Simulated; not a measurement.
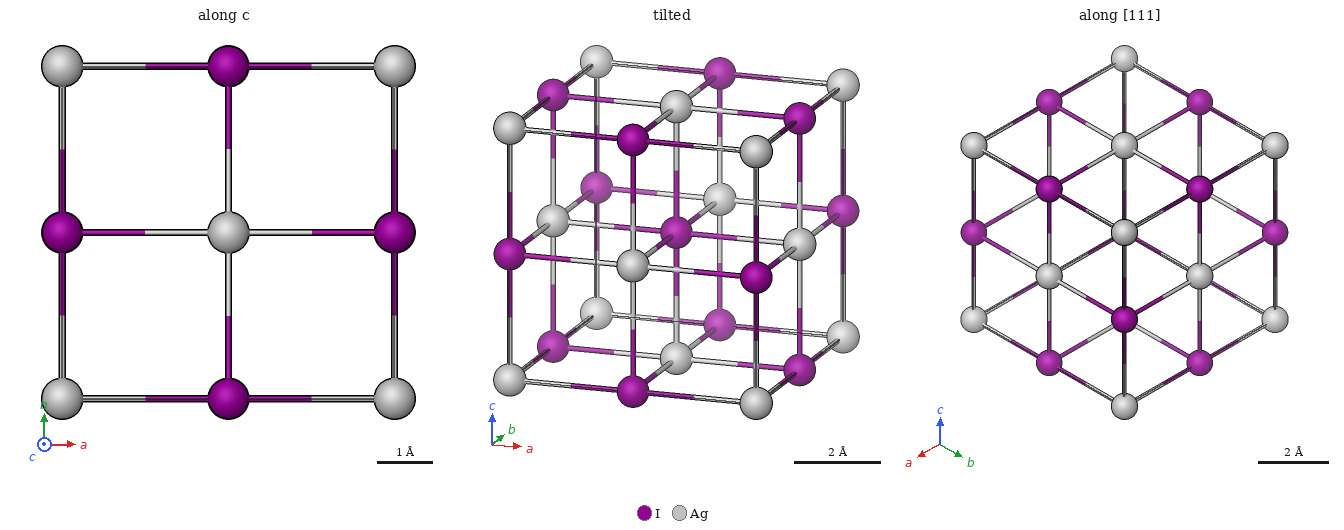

Drawn in the ball-and-stick manner and seen along the c axis, slightly off an axis and along [111]. Atoms at the boundary of the conventional unit cell (the box) are drawn once for each face, edge or corner they touch.

Cell dimensions are a = 6.125 Å, b = 6.125 Å, c = 6.125 Å, α = 90.00°, β = 90.00°, γ = 90.00°.

What is the formula unit?

AgI. The cell holds 4 Ag, 4 I, counting shared atoms by their share.

Identify the space group.

Fm-3m (No. 225), with I on 4b and Ag on 4a.

Give the prototype.

Rock salt (NaCl type).

How many neighbours does I have, and of what kind?

Six Ag in an octahedral arrangement at about 3.1 Å.

Is the bonded network molecular, chain-like, layered or three-dimensional?

The bonds build a three-dimensional framework.

It goes back to a structure as deposited in the Crystallography Open Database, scaled to 103.4 % of the listed volume. Atoms and cell were optimised with DFT, PAW plane waves, r2SCAN.

The run behind this (2 atoms in its input) needed 8.7 s on 2 threads of Intel Xeon 6975P-C (Granite Rapids). The command was `dft run input.yaml --threads 2 --pin off --max-ram 3584MiB --backend cpu --events-out ev --progress --plain --runs-dir out`. The host was shared, so the time is rough. The program was a development build.
